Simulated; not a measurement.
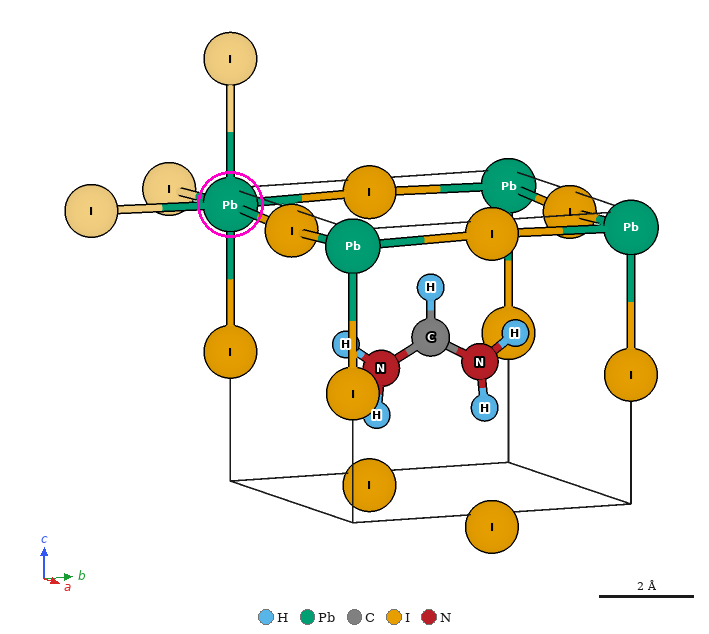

We look at a ball-and-stick model of the crystal slightly off an axis. One conventional unit cell is framed, with atoms on its boundary repeated. The neighbours of the ringed atom that lie outside the box are added in fainter colours.

Unit-cell dimensions: a = 6.461 Å, b = 6.528 Å, c = 6.358 Å, α = 90.00°, β = 90.00°, γ = 90.00°.

Bond cut-offs: C–H up to 1.37 Å, C–N up to 1.71 Å, H–N up to 1.32 Å, I–Pb up to 3.70 Å (cut-off distances).

> Which compound is drawn?

H5PbC I3N2. The cell holds 5 H, 1 Pb, 1 C, 3 I, 2 N, counting shared atoms by their share.

> Which atom does the ring mark, and what are its neighbours?

It is the only lead atom in the cell, bonded to six I in an octahedral arrangement at about 3.2 to 3.3 Å.

> Determine the space group.

Pmm2 (No. 25).

> What lies around N?

Each N has two H and one C in a distorted trigonal planar arrangement (about 1.0 Å to H, 1.3 Å to C).

> What does the coordination shell of I look like?

Two Pb in a nearly linear arrangement at about 3.2 to 3.3 Å.

It derives from a structure listed in the Materials Project. Earlier steps of the study may have refined or changed the cell and positions. A calculation with the program used it as input.

The HSE06 single point behind this (12 atoms in its input) took 78 s of wall time on one NVIDIA H100 GPU, with 2 threads of AMD EPYC 7R13 (Zen 3). The host was shared, and the program was a development build.
